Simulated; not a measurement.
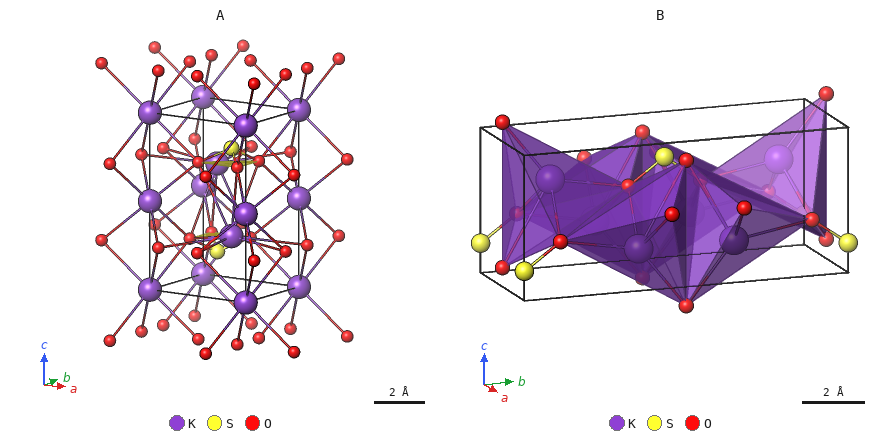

Two structures of K2SO3, each relaxed to rest (conventional cells in solid outline, small ones repeated, not to one scale). Method: DFT PBE, scalar-relativistic, plane waves, PAW, without spin polarisation.

> Name structures A and B.

A: 12 atoms a cell on a primitive hexagonal lattice, P-3m1. B: 12 atoms a cell on a primitive orthorhombic lattice, Pmmn.

> Which structure wins energetically, and by what margin?

A is lower, by 380 meV/atom at this level of theory (energies at zero smearing). Volumes: A 18.8, B 18.8 Å³/atom.

One or both may be structure types tried for this composition rather than known phases.

Of two timed runs behind this (PBE cell relaxation; inputs of 12 atoms), the shorter took 98 s of wall time and the longer 5.3 min, on one thread of Arm Neoverse V1. The hosts were shared, and the program was a development build.
